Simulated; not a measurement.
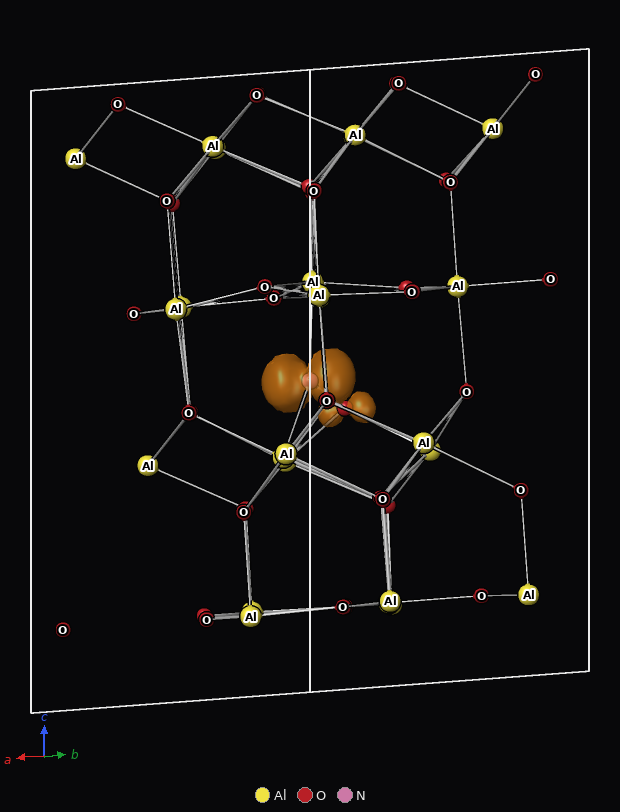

The picture shows: Interstitial N in Al2O3 (60-site supercell, relaxed). Density of the Kohn–Sham states between +0.41 and +0.89 eV from the Fermi level (set midway between the highest filled and lowest empty level), scaled to one electron: orange surface at 0.15 1/Å³, in the supercell (defect at the centre) seen along [110].

Host space group R3m; k mesh 2×2×1, Gaussian smearing of 0.05 eV; spin-polarised. The N atom has relaxed 1.4 Å away from where it was put; distances are from its end position. The host cell comes from a database of computed structures, not from a measurement. Periodic copies of the defect are only 6.0 Å apart, so its states may overlap. The defect started at one place with small seeded moments; other sites and spin states weren't tried.

The calculation used an electronic-structure code, DFT PBE, scalar-relativistic, plane waves, PAW.

In a PAW calculation such maps are meaningful between the atoms, not at the nuclei.

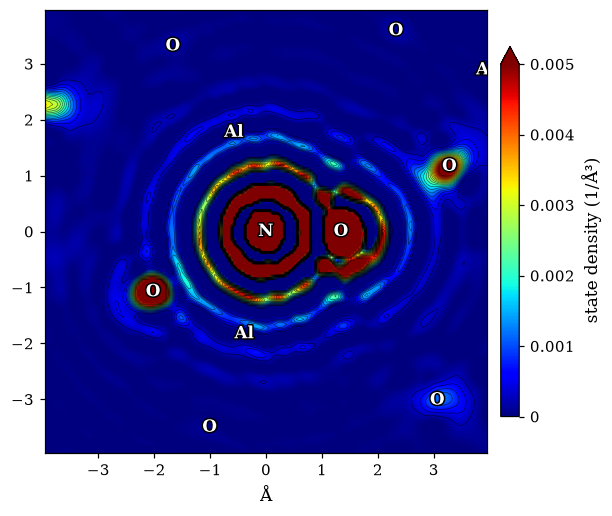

The same field as a map on a plane through the defect site (centre) and two of its neighbours; periodic copies of the defect may show near the edges.

### Describe this state.

The state is localised: over 95 % of it stands above the even share that like atoms far from the site hold, and about 80 % lies on the four atoms within 1.9 Å of the site, out of 61. The largest shares are on the N atom at the site (60 %), one O atom 1.3 Å from the site (15 %) and one O atom 2.5 Å from the site (under 10 %). Shares are sums over atomic cells sized by the Bader volumes. Projected on a minimal set of atomic orbitals, a measure other than the cells, its character is N 2p (70 %) and O 2p (25 %). The window holds 1 spin-orbital, empty, all of one spin. The perfect supercell's gap on this k mesh is 4.3 eV (semilocal functionals narrow gaps, and a coarse mesh can miss the band edges).

Run times: 4 timed runs behind this (inputs of 60 to 61 atoms) took 12 s to 7.8 min of wall time each, on 4 threads of Arm Neoverse N1. Launch command: `dft run input.yaml --threads 4 --pin off --max-ram 10240MiB --backend cpu --events-out ev --progress --plain --runs-dir out`. The machines were shared, so the times are rough. The program was a development build.
